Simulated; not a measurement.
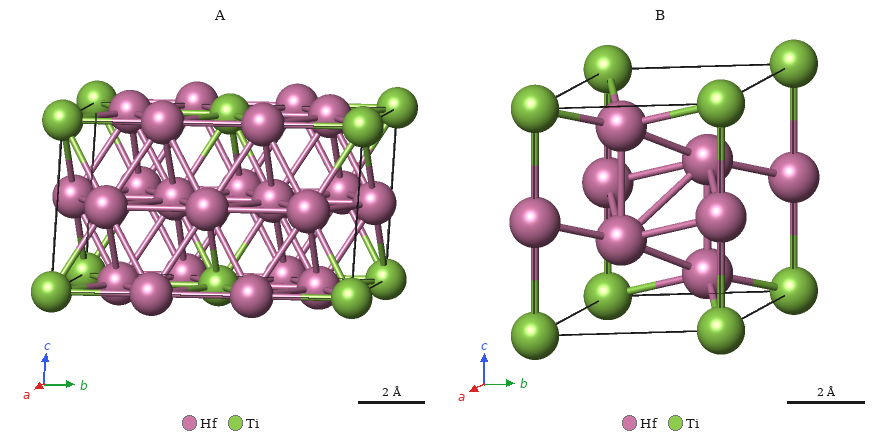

Two structures of Hf5Ti, each relaxed to rest (conventional cells in solid outline, small ones repeated, not to one scale). Method: DFT PBE, scalar-relativistic, plane waves, PAW, without spin polarisation.

Question: Describe A and B.

Answer: A: 12 atoms a cell on a base-centred monoclinic lattice, C2/m. B: 6 atoms a cell on a primitive hexagonal lattice, P-3m1.

Question: Which polymorph is favoured?

Answer: A is lower, by 84 meV/atom at this level of theory (energies at zero smearing). Volumes: A 21.7, B 21.5 Å³/atom.

Timing: of two timed runs behind this (PBE cell relaxation), the shorter took 7.6 min of wall time and the longer 9.6 min, on one thread of Arm Neoverse V1 or Arm Neoverse V2. Shared hosts; development build.
